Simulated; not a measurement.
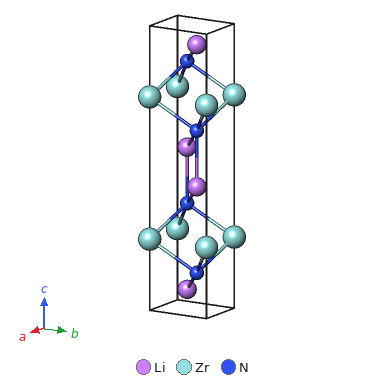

System: Li₂ZrN₂, space group P-3m1 (No. 164). The picture shows the cell.

Structure:
```
CELL_PARAMETERS angstrom
-3.25849 0.00000 0.00000
-1.62925 -2.82194 0.00000
0.00000 0.00000 10.83616
ATOMIC_POSITIONS crystal
Li 0.66667 0.66667 0.94129
Li 0.66667 0.66667 0.44129
Li 0.33333 0.33333 0.05871
Li 0.33333 0.33333 0.55871
Zr 0.00000 0.00000 0.75000
Zr 0.00000 0.00000 0.25000
N 0.66667 0.66667 0.13872
N 0.66667 0.66667 0.63872
N 0.33333 0.33333 0.86128
N 0.33333 0.33333 0.36128
```

Method: rigid slide of a crystal across a plane by tilting cell vector c, one fault a cell, unrelaxed, by plane-wave density functional theory with PAW datasets, free energies less that of the undisturbed cell; scalar-relativistic. Level: PBEsol, no spin polarisation.

- wave cutoff: 420 eV
- k mesh: 9×9×3
- occupations: Gaussian
- smearing width: 0.05 eV
- k shift: (0, 0, 0) (mesh steps)
- start: relaxed
- height of the cut: 0 (fraction of cell vector c)
- slip vector: (1, 0) (multiples of cell vectors a and b)

The points at slip 0.6, 0.7, 0.8 and 0.9 follow from computed ones by symmetry.

Predict the fault energy, shear traction and gap on the k mesh against slip. The slip takes the values 0.0, 0.1, 0.2, 0.3, 0.4, 0.5, 0.6, 0.7, 0.8, 0.9.

The highest fault energy among the points, a lower bound to the barrier to rigid slip along this vector, is 2480 mJ/m² at slip 0.5; no local minimum, hence no metastable fault, shows among the points. The shear traction goes from 0.00 GPa at slip 0.0 to −12.45 GPa at 0.9, not monotonically, with a high of 23.66 GPa at 0.3 and a low of −23.66 GPa at 0.7. The gap on the k mesh stays open and runs from 1.732 eV at slip 0.0 to 1.658 eV at 0.9, with its least value, 1.570 eV, at 0.3. The spacing at cut is 1.27 Å.

```tsv
slip (fraction of the slip vector)	fault energy (mJ/m²)	shear traction (GPa)	gap on the k mesh (eV)
0.0	0.0	0.00	1.732
0.1	206.7	12.45	1.658
0.2	775.8	21.62	1.600
0.3	1537.9	23.66	1.570
0.4	2208.0	15.78	1.572
0.5	2478.1	0.00	1.587
0.6	2208.0	-15.78	1.572
0.7	1537.9	-23.66	1.570
0.8	775.8	-21.62	1.600
0.9	206.7	-12.45	1.658
```

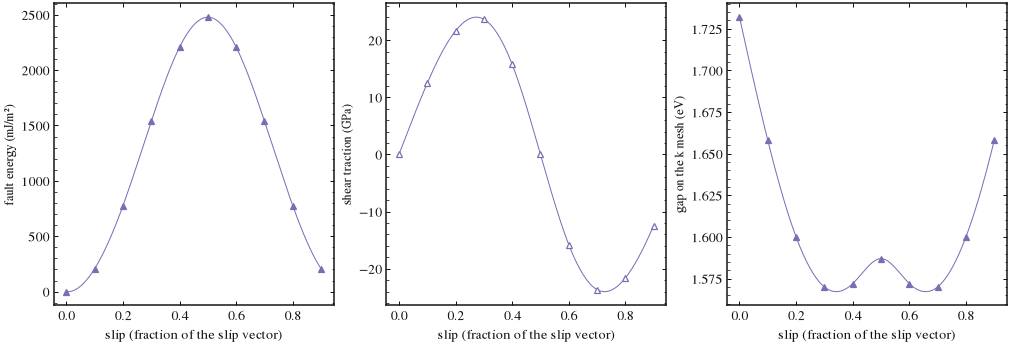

Note: odd k mesh can miss points on the zone edge.

Run times: 6 of the runs behind this (PBEsol single point; inputs of 10 atoms) took 6 to 24 s of wall time each (median 22 s), on 2 threads of Arm Neoverse N1. Launch command: `dft run input.yaml --threads 2 --pin off --max-ram 5120MiB --backend cpu --events-out ev --progress --plain --runs-dir out`. The hosts were shared with other jobs. The program was a development build.
